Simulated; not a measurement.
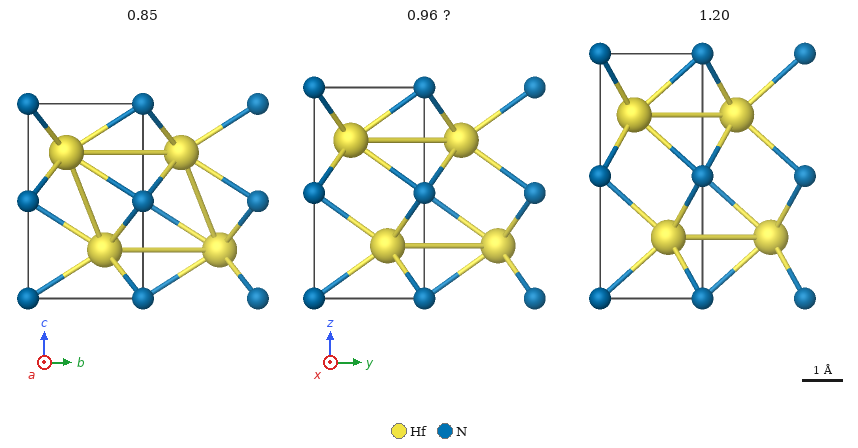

Crystalline HfN (P6_3/mmc): the ratio of the cell's length along z to its lengths across, counted as 1 for the reference, is changed at fixed volume (a c/a path), with the atoms kept at their fractional coordinates. x, y and z are the Cartesian axes of the input. The picture is a ball-and-stick view of the cell of the calculation, repeated 3 × 2 × 1 with one cell outlined, seen along the a axis.

The calculation used DFT r2SCAN, scalar-relativistic, plane waves, PAW. Set-up: plane-wave cutoff 500 eV; k-point mesh 18 × 18 × 10; occupations gaussian; smearing width 0.15 eV; no spin polarisation. Energies (free energies at the smearing named) are counted from the relaxed crystal.

| axial ratio over its reference value | E − E(ref) (meV/atom) |
| --- | --- |
| 0.85 | 315 |
| 0.92 | 81 |
| 0.96 | ? |
| 1.00 | 0 |
| 1.10 | 94 |
| 1.20 | 344 |

Fill in the missing row.

Answer. A straight line between the two neighbours gives 41 meV/atom. A cubic through the four nearest rows (0.85, 0.92, 1.00, 1.10) gives, with Lagrange weights, (−0.0853)(315) + (0.6111)(81) + (0.5133)(0) + (−0.0391)(94) = 19 meV/atom. The calculation gives 19 meV/atom, so the cubic is right to the digits shown and the straight line 22 meV/atom too high, as the curve bends upwards here.

The whole profile:

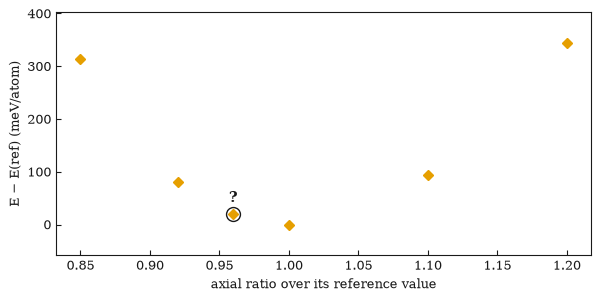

Time and hardware: 6 of the runs behind this (r2SCAN single point; inputs of 4 atoms) took 46 to 64 s of wall time each (median 51 s), on one thread of Intel Xeon Platinum 8259CL (Skylake/Cascade Lake). Launch command: `dft run input.yaml --threads 1 --pin off --max-ram 2560MiB --backend cpu --events-out ev --progress --plain --runs-dir out`. The hosts were shared, and the program was a development build.
